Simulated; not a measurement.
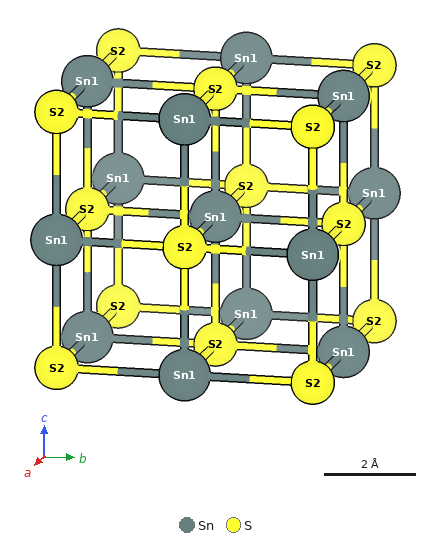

The input geometry (ball-and-stick view of the cell 4 times as large as that of the calculation, set on its symmetry axes, seen slightly off an axis; atoms are numbered from 1 in the order of the input). An atom can appear more than once, as a periodic image. Near neighbours in the periodic cell (some may lie outside the picture): Sn has 6 S at 2.90 Å; S has 6 Sn at 2.90 Å.

**Single-point calculation, with input and output: SnS**

- system: SnS (Fm-3m, 2 atoms in the cell)
- method: DFT, PBE, PAW with the program's default frozen-core files, fully relativistic files with spin-orbit coupling

The structure derives from an entry of the Crystallography Open Database. It belongs to a series of runs on one base structure; here: spin-orbit coupling on, PAW files. Figures and captions count atoms from 1; the log counts them from 0 in places.

## Input file
```yaml
crystal:
  lattice:
    - [0.0, 2.9, 2.9]
    - [2.9, 0.0, 2.9]
    - [2.9, 2.9, 0.0]
  atoms:
    - { symbol: Sn, position: [0.5, 0.5, 0.5] }
    - { symbol: S, position: [0.0, 0.0, 0.0] }
kpoints:
  mp_grid: { grid: [9, 9, 9] }
  band_path:
    path:
      - [0.0, 0.0, 0.0]
      - [0.5, 0.0, 0.5]
      - [0.625, 0.25, 0.625]
      - [0.375, 0.375, 0.75]
      - [0.0, 0.0, 0.0]
      - [0.5, 0.5, 0.5]
      - [0.5, 0.25, 0.75]
      - [0.5, 0.0, 0.5]
    npoints: 5
scf:
  occupations: { method: fermi_dirac, width: 0.03 }
hamiltonian:
  xc: pbe
  pseudopotentials: { kind: paw_fr }
output:
  forces: true
  stress: true
  eigenvalues: true
  efg: { contact_densities: true }
  write_density: true
  write_potential: true
  elf: true
  volumetric_format: npy
magnetization:
  noncollinear: true
  spin_orbit: true
```

Run on 1 thread of Arm Neoverse V1, 24 GiB of memory available, shared host.

Command:
```bash
dft run input.yaml --threads 1 --pin off --max-ram 2048MiB --backend cpu --events-out ev --progress --plain --runs-dir out
```

## Log
```
Engine: dft, aarch64-unknown-linux-gnu
Pseudopotentials: kind: paw_fr
Pseudopotential: Sn, paw_fr, valence charge 14, recommended cutoff 420 eV (normal), Sn.paw#standard-fr
Pseudopotential: S, paw_fr, valence charge 6, recommended cutoff 420 eV (normal), S.paw#standard-fr
Functional definition: PBE
  parameter kappa = 0.804
  parameter beta = 0.06672455060314922
  exchange = pbe_x(kappa = kappa, mu = beta*pi^2/3)
  correlation = pbe_c(beta = beta)
non-collinear run that drives no moment, with spin-orbit: no starting moment large enough to seed its density (crystal.atoms[].spin), no starting occupations that ask for one, no magnetisation constraint and no magnetic field, so the semilocal B_xc is pinned to zero
Crystal: 2 atoms, lattice volume = 48.778 Å³
Basis set: ecut = 420 eV, 941 PW (Γ), exchange–correlation on 60×60×60 points (8 copies of the dense FFT grid, shifted against one another)
Bands: 28, of which v1, the nominal top of the filled ones, is band 20 counted from 1 (19 counted from 0)
Symmetry: 48 space group operations + 48 with time reversal
Magnetic group: BNS 225.117 (UNI 1619), of the structure as read, at distance tolerance 3.7e-5 Å
k-points: 35 of 729
Projection manifold: j_resolved (fully-relativistic pseudo-atomic orbitals)
Non-local potential: Sn, projectors of the file, l = 0: 2, l = 1: 4, l = 2: 4, l = 3: 4
Non-local potential: S, projectors of the file, l = 0: 2, l = 1: 4, l = 2: 4
PAW form: soft (Blöchl's): semilocal exchange-correlation on the pseudo side does not see the compensation charge
PAW one-centre angular grid: Sn, 590 points (default); XC on 64 Gauss nodes
PAW one-centre angular grid: S, 110 points (default); XC on 64 Gauss nodes
Initial density: superposition of atomic densities (chi_scale 0.1, normalization cell, long waves kept (reshape's long-wave potential 0.00 eV rms))
Initial wavefunctions: pseudopotential atomic-orbital guess
Functional: x = pbe(κ = 0.804, μ = 0.2195149727645171), c = pbe(β = 0.06672455060314922)
SCF iter   1: F=—  HF=-6929.271030 eV  |F-HF|=—  |Δ(HF+E_count)|=         —  Δρ=1.89e-2  dr2=2.59e-1  dr2_m=0.00e0 (ungated)  ethr=3.10e-3  |M|=0.00e0 ∫|m|=0.00e0 μB  |m|>n=0.0e0 m-floor=0.0e0 τ_xc=0.0e0  β_m=0.30  ⟨swp⟩=8.9  Hψ=2884  notcnv=0
preconditioner: auto → none  [insulator: Δε(μ)=0.769 eV  Ē_g=17.682 eV  σ=0.030 eV  W_gap=1.00  n_scr=14 (ndim 8)  ℏωp=23.8 eV  f_vac=0.000  D(μ)=0.00/eV (n_scr^D=0)  ε∞_Penn≈2.8]
SCF iter   2: F=—  HF=-6929.224798 eV  |F-HF|=—  |Δ(HF+E_count)|=   4.62e-2  Δρ=1.08e-2  dr2=5.19e-2  dr2_m=0.00e0 (ungated)  ethr=1.30e-3  |M|=0.00e0 ∫|m|=0.00e0 μB  |m|>n=0.0e0 m-floor=0.0e0 τ_xc=0.0e0  β_m=0.39  ⟨swp⟩=2.2  Hψ=751  notcnv=0  defer=74
SCF iter   3: F=—  HF=-6929.226224 eV  |F-HF|=—  |Δ(HF+E_count)|=   1.43e-3  Δρ=4.94e-3  dr2=9.54e-3  dr2_m=0.00e0 (ungated)  ethr=2.60e-4  |M|=0.00e0 ∫|m|=0.00e0 μB  |m|>n=0.0e0 m-floor=0.0e0 τ_xc=0.0e0  β_m=0.52  ⟨swp⟩=3.0  Hψ=853  notcnv=0  defer=80
SCF iter   4: F=—  HF=-6929.228787 eV  |F-HF|=—  |Δ(HF+E_count)|=   2.56e-3  Δρ=6.72e-4  dr2=1.59e-4  dr2_m=0.00e0 (ungated)  ethr=4.77e-5  |M|=0.00e0 ∫|m|=0.00e0 μB  |m|>n=0.0e0 m-floor=0.0e0 τ_xc=0.0e0  β_m=0.55  ⟨swp⟩=2.9  Hψ=720  notcnv=0  defer=80
SCF iter   5: F=—  HF=-6929.228879 eV  |F-HF|=—  |Δ(HF+E_count)|=   9.18e-5  Δρ=1.29e-4  dr2=3.86e-6  dr2_m=0.00e0 (ungated)  ethr=7.93e-7  |M|=0.00e0 ∫|m|=0.00e0 μB  |m|>n=0.0e0 m-floor=0.0e0 τ_xc=0.0e0  β_m=0.75  ⟨swp⟩=2.2  Hψ=579  notcnv=0  defer=80
SCF iter   6: F=—  HF=-6929.228883 eV  |F-HF|=—  |Δ(HF+E_count)|=   4.20e-6  Δρ=1.71e-5  dr2=8.83e-8  dr2_m=0.00e0 (ungated)  ethr=5.00e-10  |M|=0.00e0 ∫|m|=0.00e0 μB  |m|>n=0.0e0 m-floor=0.0e0 τ_xc=0.0e0  β_m=0.85  ⟨swp⟩=12.4  Hψ=3672  notcnv=0
SCF iter   7: F=-6929.228883 eV  HF=-6929.228883 eV  |F-HF|=6.93e-10  |Δ(HF+E_count)|=   3.71e-8  Δρ=1.33e-6  dr2=6.95e-10  dr2_m=0.00e0 (ungated)  ethr=4.42e-10  |M|=0.00e0 ∫|m|=0.00e0 μB  |m|>n=0.0e0 m-floor=0.0e0 τ_xc=0.0e0  ⟨swp⟩=5.7  Hψ=2695  notcnv=0
SCF 1 converged in 7 iterations: F = -6929.228883 eV  dr2 = 6.95e-10
  greatest PAW one-centre occupation: 0.992 electrons in one spin orbital (limit 2), on the Sn atom at site 0 (counted from 0), in its partial waves of l = 2
```

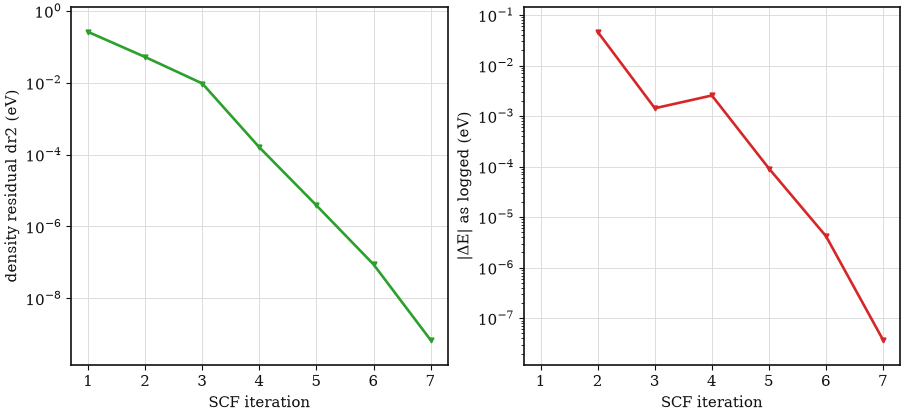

Convergence of the self-consistent field: density residual dr2 and size of the energy change against the SCF iteration. The residual falls at every step.

```
NSCF: frozen V_eff on 36 k-points
SCF converged after 7 iterations
Magnetization: |M| = 0.0000 μB,  M = (+0.0000, +0.0000, +0.0000) μB
Absolute magnetization: 0.0000 μB (∫|m|)
  site 0: m = (+0.0000, +0.0000, +0.0000) μB, |m| = 0.0000 μB  (R = 1.20 Å)
  site 1: m = (+0.0000, +0.0000, +0.0000) μB, |m| = 0.0000 μB  (R = 1.20 Å)
Free energy (F): -6929.228883 eV
Harris-Foulkes:  -6929.228883 eV  (|F-HF|=6.93e-10)
Internal energy: -6929.228883 eV  (E = F + TS)
E sigma→0 (E₀):  -6929.228883 eV
Entropy (-TS):   -0.000000 eV (-0.000 meV/atom)
Fermi energy:    8.903581 eV
--- Per-component energies (eV) ---
  E_band       = -100.622690
  E_kinetic    = 291.283140
  E_local      = -1056.352559  (includes V_loc(G=0)·N_el)
  E_nonlocal   = -4.166846
  E_hartree    = 603.141831
  E_xc         = -480.835643
  E_vxc        = -184.224782  (∫ρ·V_xc dr)
  E_paw        = -4734.630961  (= ΣΔE_a)
  E_vpaw       = -353.444560  (= ΣTr[D̂ρ^β])
  E_aug_tail   = 0.000001  (compensation charges beyond the density's cutoff)
  E_ewald      = -1547.667846
  E_smearing   = -0.000000  (= −TS)
  E_closure    = 0.000000  (closes the sum)
  Σ components = -6929.228883   (vs F -6929.228883, Δ=0.00e0)
--- Forces (eV/Å), atoms counted from 1 ---
  atom   1  Sn     0.00000000    -0.00000000    -0.00000000
  atom   2  S     -0.00000000     0.00000000     0.00000000
  max |Σ_I F_I| component: 7.27e-29 eV/Å
--- Stress (GPa, compression-positive) ---
        1.347463       0.000000       0.000000
        0.000000       1.347463       0.000000
       -0.000000       0.000000       1.347463
  P = ⅓ Tr σ = 1.3475 GPa (13.475 kbar)
--- PAW observables at the nuclei: V_zz in 10²¹ V/m², potentials from the cell's mean, atoms counted from 1 ---
  atom   1  Sn V_zz =    -0.000000   η = 0.0000   by run symmetry: forbidden
            electrostatic potential = -8177.665462 V   contact ρ = 1239804.272602 e/Å³
  atom   2  S  V_zz =    -0.000000   η = 0.0000   by run symmetry: forbidden
            electrostatic potential = -1635.192827 V   contact ρ = 19773.457744 e/Å³
--- Band table (eV; the first three rows and the last of 35) ---
  k-point 0: bands = ["-13.5780", "-13.5780", "-13.5780", "-13.5780", "-12.5443", "-12.5443", "-12.5390", "-12.5390", "-12.5390", "-12.5390", "-5.3482", "-5.3482", "3.8562", "3.8562", "5.9569", "5.9569", "6.1201", "6.1201", "6.1201", "6.1201", "12.9505", "12.9505", "13.7502", "13.7502", "13.7502", "13.7502", "14.5917", "14.5917"]
  k-point 1: bands = ["-13.5780", "-13.5780", "-13.5770", "-13.5770", "-12.5431", "-12.5431", "-12.5398", "-12.5398", "-12.5379", "-12.5379", "-5.2485", "-5.2485", "3.2548", "3.2548", "6.0197", "6.0197", "6.1319", "6.1319", "6.5826", "6.5826", "12.2541", "12.2541", "12.8237", "12.8237", "12.9626", "12.9626", "14.7655", "14.7655"]
  k-point 2: bands = ["-13.5781", "-13.5781", "-13.5745", "-13.5745", "-12.5434", "-12.5434", "-12.5386", "-12.5386", "-12.5350", "-12.5350", "-4.9704", "-4.9704", "2.1697", "2.1697", "6.0814", "6.0814", "6.1721", "6.1721", "7.3915", "7.3915", "11.0971", "11.0971", "11.5681", "11.5681", "11.8022", "11.8022", "14.9828", "14.9828"]
  k-point 34: bands = ["-13.5764", "-13.5764", "-13.5726", "-13.5726", "-12.5495", "-12.5495", "-12.5350", "-12.5350", "-12.5273", "-12.5273", "-3.8978", "-3.8978", "1.5926", "1.5926", "3.7348", "3.7348", "3.8215", "3.8215", "7.4929", "7.4929", "10.4562", "10.4562", "12.8781", "12.8781", "13.1696", "13.1696", "15.8295", "15.8295"]
```

## File v_z.tsv
```
# z_ang	v_es[eV]	v_tot[eV]	b_x[eV]	b_y[eV]	b_z[eV]
# format = dft-planar-average/11
# xc	pbe
# density_cutoff_ev	1680
# datasets	Sn=:simpson_from_first_knot:soft	S=:simpson_from_first_knot:soft
# lattice	0.000000000	2.900000000	2.900000000
# lattice	2.900000000	0.000000000	2.900000000
# lattice	2.900000000	2.900000000	0.000000000
# sites	2
# site	50	2.900000000	2.900000000	2.900000000
# site	16	0.000000000	0.000000000	0.000000000
0.000000	4.652663e0	-5.418152e0	0.000000e0	0.000000e0	0.000000e0
0.136707	4.683251e0	-5.343680e0	0.000000e0	0.000000e0	0.000000e0
0.273415	4.791576e0	-5.113426e0	0.000000e0	0.000000e0	0.000000e0
0.410122	5.027055e0	-4.707503e0	0.000000e0	0.000000e0	0.000000e0
0.546829	5.439006e0	-4.133486e0	0.000000e0	0.000000e0	0.000000e0
0.683537	5.964857e0	-3.499465e0	0.000000e0	0.000000e0	0.000000e0
0.820244	6.365475e0	-3.029780e0	0.000000e0	0.000000e0	0.000000e0
0.956951	6.443291e0	-2.911482e0	0.000000e0	0.000000e0	0.000000e0
1.093658	6.240138e0	-3.150794e0	0.000000e0	0.000000e0	0.000000e0
1.230366	5.997542e0	-3.550102e0	0.000000e0	0.000000e0	0.000000e0
1.367073	5.966124e0	-3.854677e0	0.000000e0	0.000000e0	0.000000e0
1.503780	6.226592e0	-3.945778e0	0.000000e0	0.000000e0	0.000000e0
1.640488	6.708094e0	-3.836351e0	0.000000e0	0.000000e0	0.000000e0
1.777195	7.252558e0	-3.620399e0	0.000000e0	0.000000e0	0.000000e0
1.913902	7.676378e0	-3.422328e0	0.000000e0	0.000000e0	0.000000e0
2.050610	7.835755e0	-3.343214e0	0.000000e0	0.000000e0	0.000000e0
2.187317	7.676378e0	-3.422328e0	0.000000e0	0.000000e0	0.000000e0
2.324024	7.252558e0	-3.620399e0	0.000000e0	0.000000e0	0.000000e0
2.460732	6.708094e0	-3.836351e0	0.000000e0	0.000000e0	0.000000e0
2.597439	6.226592e0	-3.945778e0	0.000000e0	0.000000e0	0.000000e0
2.734146	5.966124e0	-3.854677e0	0.000000e0	0.000000e0	0.000000e0
2.870854	5.997542e0	-3.550102e0	0.000000e0	0.000000e0	0.000000e0
3.007561	6.240138e0	-3.150794e0	0.000000e0	0.000000e0	0.000000e0
3.144268	6.443291e0	-2.911482e0	0.000000e0	0.000000e0	0.000000e0
3.280975	6.365475e0	-3.029780e0	0.000000e0	0.000000e0	0.000000e0
3.417683	5.964857e0	-3.499465e0	0.000000e0	0.000000e0	0.000000e0
3.554390	5.439006e0	-4.133486e0	0.000000e0	0.000000e0	0.000000e0
3.691097	5.027055e0	-4.707503e0	0.000000e0	0.000000e0	0.000000e0
3.827805	4.791576e0	-5.113426e0	0.000000e0	0.000000e0	0.000000e0
3.964512	4.683251e0	-5.343680e0	0.000000e0	0.000000e0	0.000000e0
```

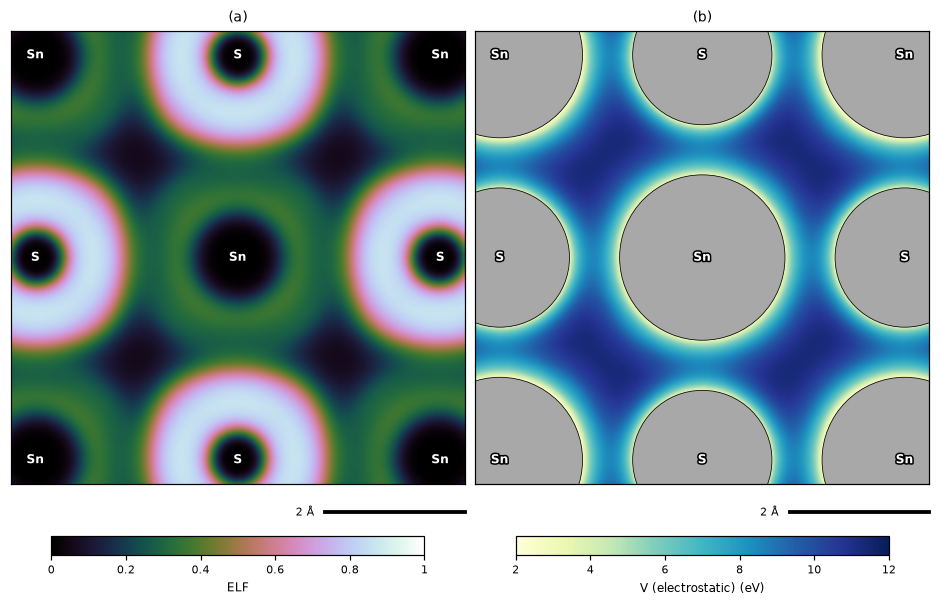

(a) ELF; (b) electrostatic potential energy of an electron on the (010) plane of the conventional cell. Grey discs, where drawn, cover atomic cores. Atoms in the plane: Sn and S. Sn–S (2.90 Å): the ELF peaks at about 0.85 in the valence shell of S, 0.8 Å from its nucleus, and drops to about 0.30 between the two atoms. Outside the cores the potential energy rises away from the atoms and is highest about 1.9 Å from the nearest atoms; outside the discs it spans about 9 eV, and its zero is arbitrary. In a PAW calculation such maps are meaningful between the atoms, not at the nuclei.

## Summary

```tsv
quantity	value
outcome	converged
space group (tolerance 0.01 Å)	Fm-3m (225)
electrons treated	20
free energy	−6929.2289 eV
Fermi energy	8.904 eV
net moment of the cell	0.00 μB
integrated absolute moment	0.00 μB
pressure	1.35 GPa
field gradient V_zz (10²¹ V/m²)	zero at all sites
largest force (length of the vector)	under 0.001 eV/Å
wall time	23 s
peak memory	0.56 GiB
```
